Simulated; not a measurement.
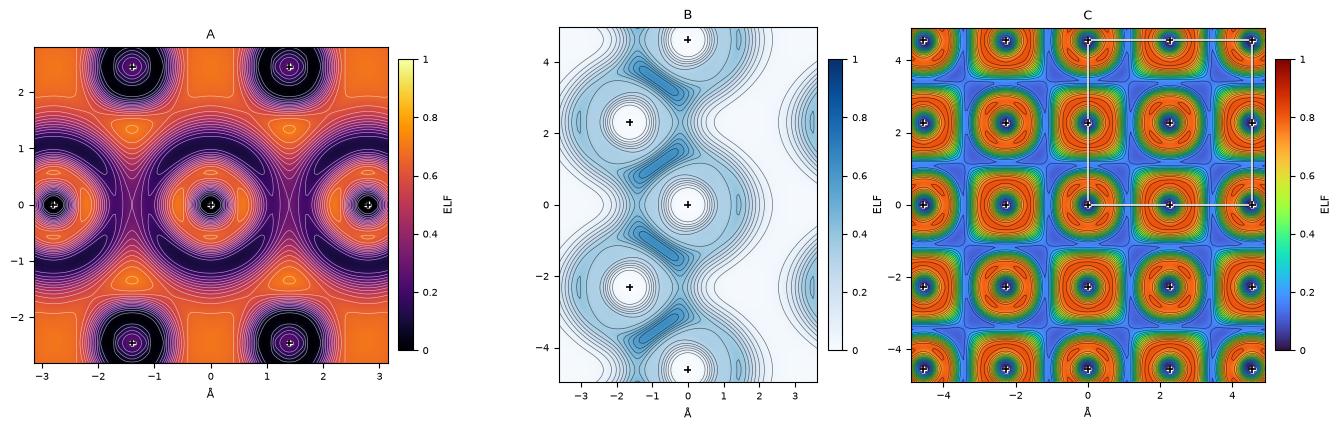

The electron localisation function of 3 systems, each on a plane through atoms (crosses mark nuclei in the plane).

The calculation used an electronic-structure code, DFT PBEsol, scalar-relativistic, plane waves, PAW.

System 1: TiAl, the (011̄) plane of the conventional cell. Space group P4/mmm; a cell that goes back to a database of computed crystals (as listed there, or changed since), not necessarily the ambient phase; computed without spin polarisation.

```yaml
crystal:
  lattice:
    - [2.79464, 0.00000, 0.00000]
    - [0.00000, 2.79464, 0.00000]
    - [0.00000, 0.00000, 4.04114]
  atoms:
    - { symbol: Ti, position: [0.50000, 0.50000, 0.50000] }
    - { symbol: Al, position: [0.00000, 0.00000, 0.00000] }
```

System 2: ZrN, the (010) plane of the conventional cell. Space group Fm-3m; computed without spin polarisation.

```cif
data_structure
_symmetry_space_group_name_H-M 'P 1'
_symmetry_Int_Tables_number 1
_cell_length_a 4.5522
_cell_length_b 4.5522
_cell_length_c 4.5522
_cell_angle_alpha 90.000
_cell_angle_beta 90.000
_cell_angle_gamma 90.000
_cell_volume 94.33
loop_
_atom_site_label
_atom_site_type_symbol
_atom_site_fract_x
_atom_site_fract_y
_atom_site_fract_z
_atom_site_occupancy
Zr1 Zr 0.00000 0.00000 0.00000 1
Zr2 Zr 0.50000 0.50000 0.00000 1
Zr3 Zr 0.50000 0.00000 0.50000 1
Zr4 Zr 0.00000 0.50000 0.50000 1
N1 N 0.50000 0.00000 0.00000 1
N2 N 0.00000 0.50000 0.00000 1
N3 N 0.00000 0.00000 0.50000 1
N4 N 0.50000 0.50000 0.50000 1
```

System 3: Sn, the (110) plane of the conventional cell. Space group Fd-3m.

```
Sn
1.0
     6.54156    0.00000    0.00000
     0.00000    6.54156    0.00000
     0.00000    0.00000    6.54156
Sn
8
Direct
  0.00000 0.00000 0.00000
  0.50000 0.50000 0.00000
  0.50000 0.00000 0.50000
  0.00000 0.50000 0.50000
  0.25000 0.25000 0.25000
  0.75000 0.75000 0.25000
  0.75000 0.25000 0.75000
  0.25000 0.75000 0.75000
```

> Match each panel to its system.

Panel A is system 1, TiAl: the plane holds Ti and Al. Ti–Ti (2.79 Å): the ELF is about 0.30 at the midpoint. Panel B is system 3, Sn: the plane holds Sn. Sn–Sn (2.83 Å): the ELF peaks at about 0.65 between the atoms. Panel C is system 2, ZrN: the plane holds Zr and N. Zr–N (2.28 Å): the ELF peaks at about 0.80 in the valence shell of N, 0.7 Å from its nucleus, and drops to about 0.15 between the two atoms; no localised pair shows between them.

Cost: 3 timed runs behind this (PBEsol cell relaxation; inputs of 2 atoms) took 6.5 to 22 s of wall time each, on one thread of AMD EPYC 9R45 (Zen 5) or Intel Xeon Platinum 8375C (Ice Lake). Launch command: `dft run input.yaml --threads 1 --pin off --max-ram 2560MiB --backend cpu --events-out ev --progress --plain --runs-dir out`. The hosts were shared with other jobs. The program was a development build.
